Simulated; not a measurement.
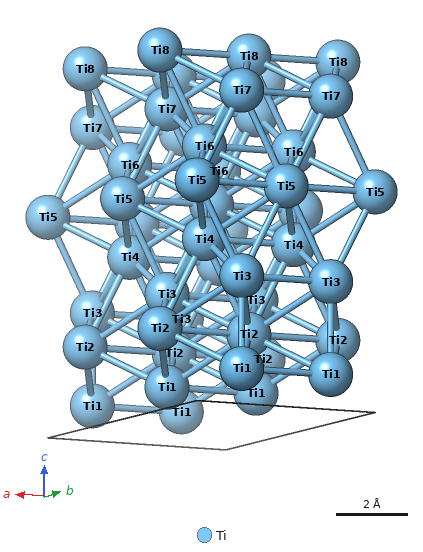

This is a (1 0 0) slab of Ti as cut from the relaxed bulk. Style: ball-and-stick. Shown: the 2 × 2 repeat of the cell, outlined in the plane, without the vacuum, from a free direction.

These are results of an electronic-structure code, DFT PBE, scalar-relativistic, plane waves, PAW, not measurements. Set-up: plane-wave cutoff 420 eV; occupations gaussian; smearing width 0.1 eV; no spin polarisation. The k-mesh is chosen for each cell (12×8×9, 12×8×1).

Change: The atoms of the slab are relaxed at the bulk's in-plane cell.

Input
```yaml
crystal:
  lattice:
    - [2.8321726458, 0.0, 0.0]
    - [0.0, 4.5795363026, 0.0]
    - [0.0, 0.0, 24.2539878097]
  atoms:
    - { symbol: Ti, position: [0.5, 0.0, 0.3092274994] }
    - { symbol: Ti, position: [0.0, 0.5, 0.3637339281] }
    - { symbol: Ti, position: [0.5, 0.0, 0.4182403569] }
    - { symbol: Ti, position: [0.5, 0.5, 0.4727467856] }
    - { symbol: Ti, position: [0.0, 0.0, 0.5272532144] }
    - { symbol: Ti, position: [0.5, 0.5, 0.5817596431] }
    - { symbol: Ti, position: [0.5, 0.0, 0.6362660719] }
    - { symbol: Ti, position: [0.0, 0.5, 0.6907725006] }
basis:
  ecutwfc: 420
kpoints:
  mp_grid: { grid: [12, 8, 1] }
hamiltonian:
  xc: pbe
scf:
  occupations: { method: gaussian, width: 0.1 }
output:
  forces: true
  eigenvalues: true
relax:
  adjacent_minimum: "off"
  f_tol: 0.02
  max_steps: 60
efield:
  axis: 3
  dipole_correction: true
  ramp_width: 0.04
```

Command:
```bash
dft run input.yaml --threads 1 --pin off --max-ram 2560MiB --backend cpu --events-out ev --progress --plain --runs-dir out
```

Question: What is the effect?

Answer: The surface energy (mean of the two faces) falls from 2.25 to 2.16 J/m². The top spacing, between the Ti and Ti planes, goes from 1.32 to 1.08 Å (−18.6 %), the bottom one (Ti to Ti) from 1.32 to 1.27 Å (−4.2 %). The work function of the top face goes from 3.42 to 3.67 eV. The cell stays as it was. The atom that moves furthest relative to the layer's centre is Ti8 (0.19 Å along the normal (−c)). Among the bonded contacts that change: Ti–Ti 2.999 → 2.794 to 3.060 Å, Ti–Ti 2.644 → 2.565 to 2.670 Å.

Drawn alike, the variant:

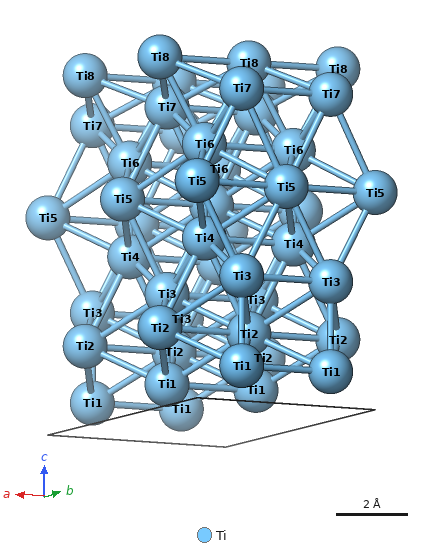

Wall times, where recorded: PBE single point (2 runs, 3 to 8 atoms), 11 to 85 s each; PBE relaxation (8 atoms), 4 min. They ran on one thread of Arm Neoverse V2 or virtual AMD Turin (Zen 5). This isn't a like-for-like benchmark. The hosts were shared with other jobs. The program was a development build.
